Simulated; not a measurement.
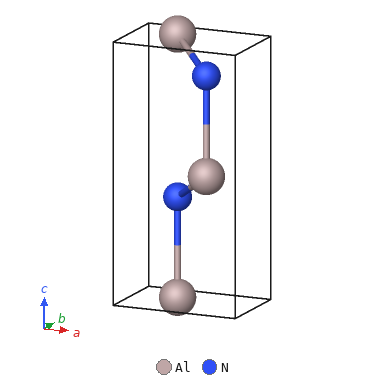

System: interstitial (added Na) in AlN. The picture shows the cell.

The given structure:
```xyz
4
Lattice="3.1302 0.0000 0.0000 -1.5651 2.7108 0.0000 0.0000 0.0000 5.0180" Properties=species:S:1:pos:R:3 pbc="T T T"
Al    1.5651    0.9036    2.5050
Al    0.0000    1.8072    5.0140
N     1.5651    0.9036    4.4199
N     0.0000    1.8072    1.9109
```

Computed with an electronic-structure code: charge states of a point defect in a periodic supercell, each relaxed, energies over the elements' standard states with the Fermi level at the host's valence band top, point-charge and potential alignment terms added, no band filling term, levels over that top; plane waves with PAW datasets; energies extrapolated to zero smearing. Level: PBE, allowed.

- host atoms in supercell: 48
- wave cutoff: 420 eV
- k mesh: 2×2×2
- occupations: Gaussian
- smearing width: 0.01 eV
- k shift: (0.5, 0.5, 0.5) (mesh steps)
- start displacement: 0 Å
- defect kind: interstitial
- removed element: none
- added element: Na
- defect place: (0, 0, 0.4583) (fraction of the host cell vector)
- host gap: 4.034 eV
- static dielectric xx yy zz: (8.29, 8.29, 9.84)

What does the calculation give for the formation energy of each charge state against the Fermi level?

Charge +1 is the lowest at every Fermi level in the gap, so no transition level lies inside it. The lowest state is +1 at the valence band top, +1 at mid-gap and +1 at the conduction band bottom, 4.03 eV higher. With the Fermi level at mid-gap the formation energy is 4.8 eV against the elements' standard states.

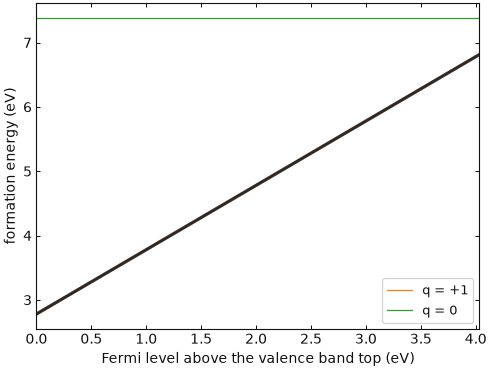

The thick line follows the lowest charge state; the axis spans the host's computed gap.

Keep in mind: a crossing between the sampled k points may be missed; charged cell in a neutralising background; coarse k mesh; fractional moment from partly filled bands; small supercell; symmetry that the supercell leaves at the site kept.

Wall times: PBE single point (48 atoms), 3.9 s; PBE relaxation (2 runs, 49 atoms), 27 s to 2.3 min each. They ran on 4 threads of Arm Neoverse V2. Launch command: `dft run input.yaml --threads 4 --pin off --max-ram 6144MiB --backend cpu --events-out ev --progress --plain --runs-dir out`. This isn't a like-for-like benchmark. The machines were shared, so the times are rough. The program was a development build.
